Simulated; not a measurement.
ZnNi: several calculations on one system

## 1. Relaxation

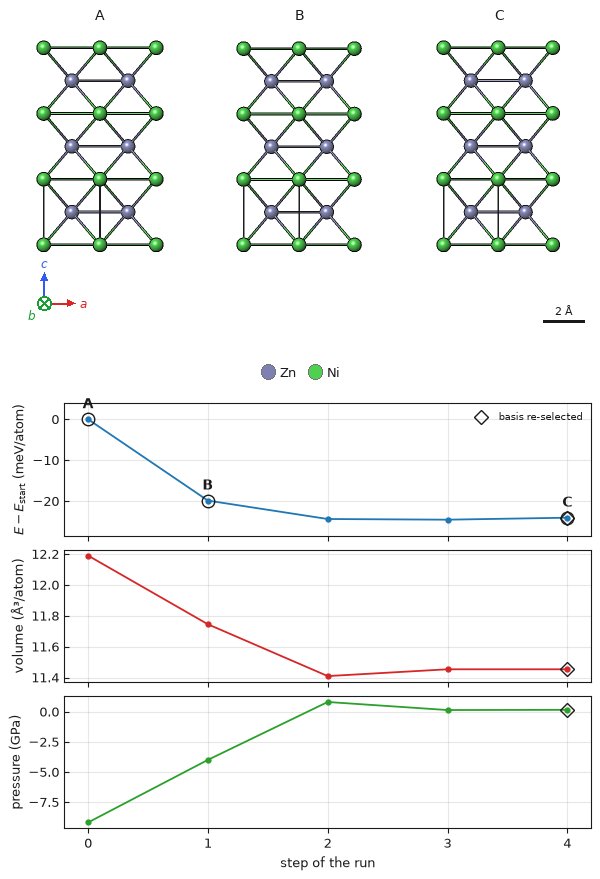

Frames of a relaxation of solid ZnNi (set up in P4/mmm) (coarse preliminary run), marked on the history of the run. The picture is a ball-and-stick view of the cell of the calculation, repeated 2 × 1 × 3 with one cell outlined, seen along the b axis.

All numbers below come from DFT PBEsol, scalar-relativistic, plane waves, PAW.

The input:
```yaml
crystal:
  lattice:
    - [2.7541809127, 0.0, 0.0]
    - [0.0, 2.7541809127, 0.0]
    - [0.0, 0.0, 3.214]
  atoms:
    - { symbol: Zn, position: [0.5, 0.5, 0.5] }
    - { symbol: Ni, position: [0.0, 0.0, 0.0] }
basis:
  ecutwfc: 420
kpoints:
  mp_grid: { grid: [8, 8, 6] }
hamiltonian:
  xc: pbesol
scf:
  occupations: { method: gaussian, width: 0.1 }
output:
  forces: true
  stress: true
  eigenvalues: true
relax:
  adjacent_minimum: "off"
  f_tol: 0.05
  max_steps: 80
  cell: { stress_tol: 0.5 }
```

Launched with:
```bash
dft run input.yaml --threads 1 --pin off --max-ram 2560MiB --backend cpu --events-out ev --progress --plain --runs-dir out
```

Question: Describe the path.

Answer: Over 3 accepted moves (4 points after the start) the energy falls by 24.0 meV per atom. All forces vanish by symmetry, so only the cell relaxes. The pressure goes from −9.18 to 0.16 GPa. At 1 point the geometry stayed and the basis and grid were re-selected for the new cell (energy shift of 0.5 meV per atom at most each time). No atom moves by more than 0.005 Å relative to the cell. Cell: a = b 2.754 → 2.669 Å (−3.1 %), c 3.214 → 3.216 Å (+0.1 %). Volume −6.0 %. Some distances before and after: Zn1–Zn1 2.754 → 2.669 Å, Ni2–Ni2 2.754 → 2.669 Å, Zn1–Ni2 2.525 → 2.479 Å. The space group stays P4/mmm (No. 123). From step 0 to 1: volume −3.6 %, energy −19.9 meV per atom. From step 1 to 4: volume −2.5 %, energy −4.2 meV per atom.

Limits of the set-up: an element that often carries a moment was run without spin polarisation.

## 2. Relaxation

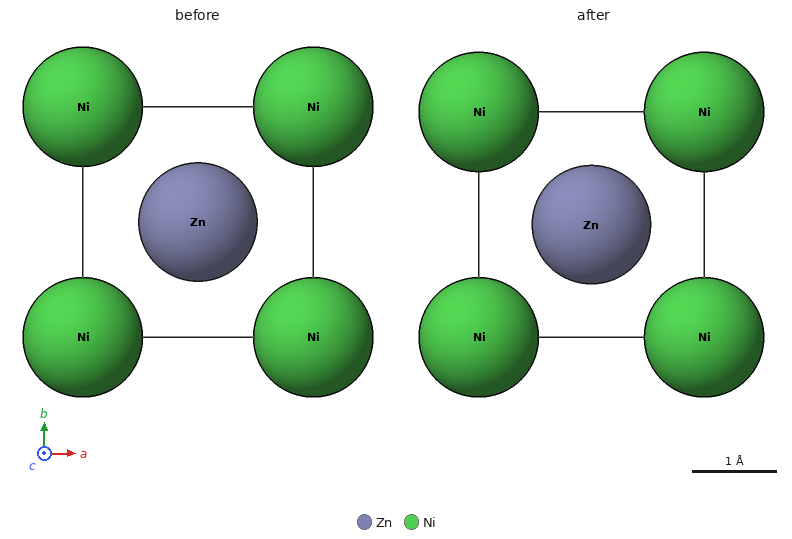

The structure of crystalline ZnNi (set up in P4/mmm) before (left) and after (right) a relaxation, at one scale.

A spheres-only model of the cell of the calculation, seen along the c axis.

These are results of DFT r2SCAN, scalar-relativistic, plane waves, PAW, not measurements.

Input
```yaml
crystal:
  lattice:
    - [2.7541809127, 0.0, 0.0]
    - [0.0, 2.7541809127, 0.0]
    - [0.0, 0.0, 3.214]
  atoms:
    - { symbol: Zn, position: [0.5, 0.5, 0.5] }
    - { symbol: Ni, position: [0.0, 0.0, 0.0] }
basis:
  ecutwfc: 500
kpoints:
  mp_grid: { grid: [16, 16, 14] }
hamiltonian:
  xc: r2scan
scf:
  occupations: { method: gaussian, width: 0.1 }
output:
  forces: true
  stress: true
  eigenvalues: true
  write_density: true
  write_potential: true
  elf: true
  volumetric_format: npy
relax:
  adjacent_minimum: "off"
  f_tol: 0.005
  max_steps: 80
  cell: { stress_tol: 0.05 }
```

Command:
```bash
dft run input.yaml --threads 1 --pin off --max-ram 2560MiB --backend cpu --events-out ev --progress --plain --runs-dir out
```

Summarise the run.

Over 6 accepted moves (8 points after the start) the energy falls by 16.6 meV per atom. All forces vanish by symmetry, so only the cell relaxes. The pressure goes from −7.94 to 0.00 GPa. The SCF was repeated twice at an unchanged geometry on a basis and grid sized afresh for the cell, which shifted the energy by 0.4 meV per atom at most. The atoms keep their places relative to the cell (all moves are under 0.005 Å). The drawn cell changes as follows: a = b 2.754 → 2.693 Å (−2.2 %), c 3.214 → 3.189 Å (−0.8 %); the volume changes by −5.2 %. Some distances before and after: Zn1–Zn1 2.754 → 2.693 Å, Ni2–Ni2 2.754 → 2.693 Å, Zn1–Ni2 2.525 → 2.483 Å. The space group stays P4/mmm (No. 123). The run took 4.2 min on 1 thread of Arm Neoverse V1, with other jobs on the host, peak memory 0.54 GiB.

Limits of the set-up: an element that often carries a moment was run without spin polarisation.

## 3. A change

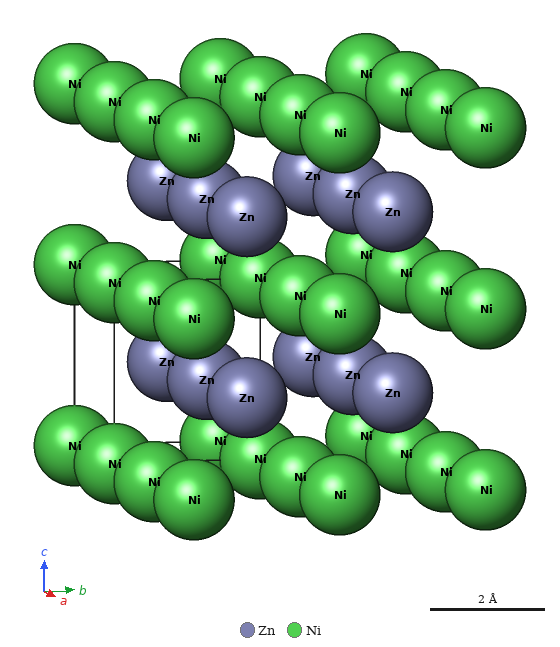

Reference structure: a crystal of ZnNi (set up in P4/mmm). Style: spheres-only. Shown: the cell of the calculation, repeated 3 × 2 × 2 with one cell outlined, slightly off an axis.

All numbers below come from an electronic-structure code, DFT PBEsol, scalar-relativistic, plane waves, PAW. Set-up: plane-wave cutoff 420 eV; k-point mesh 16 × 16 × 14; occupations gaussian; smearing width 0.1 eV; no spin polarisation.

The variant: The crystal is put under a hydrostatic pressure of 40 GPa. Cell and atoms are relaxed at that pressure.

> Predict the response.

The volume changes by −14.6 %, with a = b 2.669 → 2.532 Å (−5.1 %), c 3.221 → 3.054 Å (−5.2 %). No atom moves by more than 0.005 Å relative to the cell. Near-neighbour distances before and after: Zn–Zn 2.669 → 2.532 Å, Ni–Ni 2.669 → 2.532 Å, Ni–Zn 2.481 → 2.353 Å. The space group stays P4/mmm (No. 123). The energy rises by 179 meV per atom. Pressure: 0.0 GPa before, 40.0 GPa after.

The changed structure in the same view:

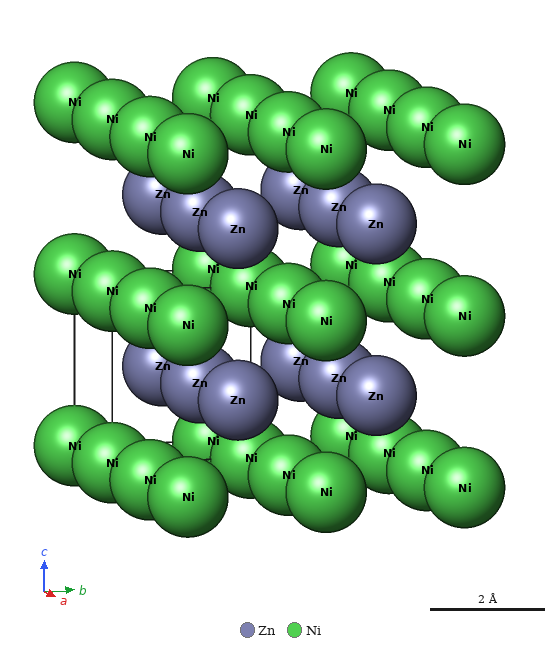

Limits of the set-up: an element that often carries a moment was run without spin polarisation.

## 4. A change

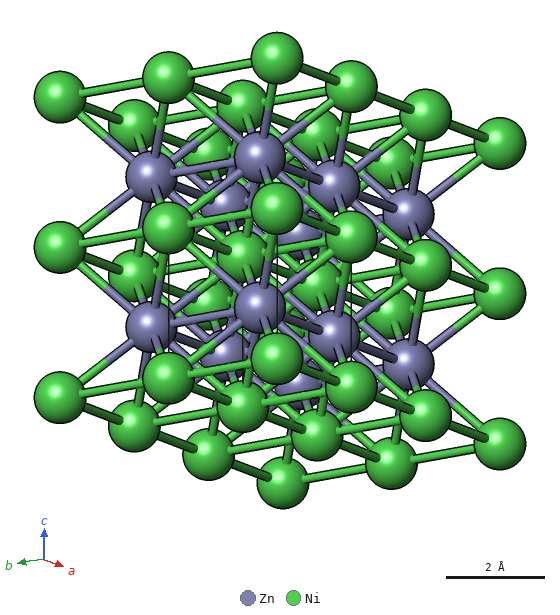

The starting point is crystalline ZnNi (set up in P4/mmm). A ball-and-stick model of the cell of the calculation, repeated 3 × 2 × 2 with one cell outlined, seen from a free direction.

Computed with an electronic-structure code, DFT r2SCAN, scalar-relativistic, plane waves, PAW. Set-up: plane-wave cutoff 500 eV; k-point mesh 16 × 16 × 14; occupations gaussian; smearing width 0.1 eV; no spin polarisation.

The variant: The crystal is put under a hydrostatic pressure of 20 GPa. Cell and atoms are relaxed at that pressure.

The input:
```yaml
crystal:
  lattice:
    - [2.6081490474, 0.0, 0.0]
    - [0.0, 2.6081490474, 0.0]
    - [0.0, 0.0, 3.0861909516]
  atoms:
    - { symbol: Zn, position: [0.5, 0.5, 0.5] }
    - { symbol: Ni, position: [0.0, 0.0, 0.0] }
basis:
  ecutwfc: 500
kpoints:
  mp_grid: { grid: [16, 16, 14] }
hamiltonian:
  xc: r2scan
scf:
  occupations: { method: gaussian, width: 0.1 }
output:
  forces: true
  stress: true
  eigenvalues: true
relax:
  adjacent_minimum: "off"
  f_tol: 0.008
  max_steps: 50
  cell: { stress_tol: 0.08, p_target: 20.0 }
```

Launched with:
```bash
dft run input.yaml --threads 1 --pin off --max-ram 2560MiB --backend cpu --events-out ev --progress --plain --runs-dir out
```

Q: What is the effect?

A: Cell: a = b 2.693 → 2.611 Å (−3.1 %), c 3.189 → 3.088 Å (−3.2 %). Volume −9.0 %. The atoms keep their places relative to the cell (all moves are under 0.005 Å). Some distances before and after: Zn–Zn 2.693 → 2.611 Å, Ni–Ni 2.693 → 2.611 Å, Ni–Zn 2.483 → 2.407 Å. The space group stays P4/mmm (No. 123). The energy rises by 59.1 meV per atom. The pressure goes from 0.0 to 20.0 GPa.

Drawn alike, the variant:

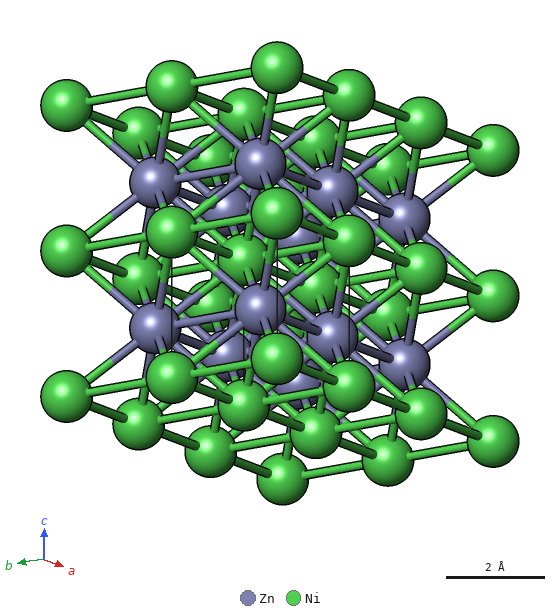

Limits of the set-up: an element that often carries a moment was run without spin polarisation.
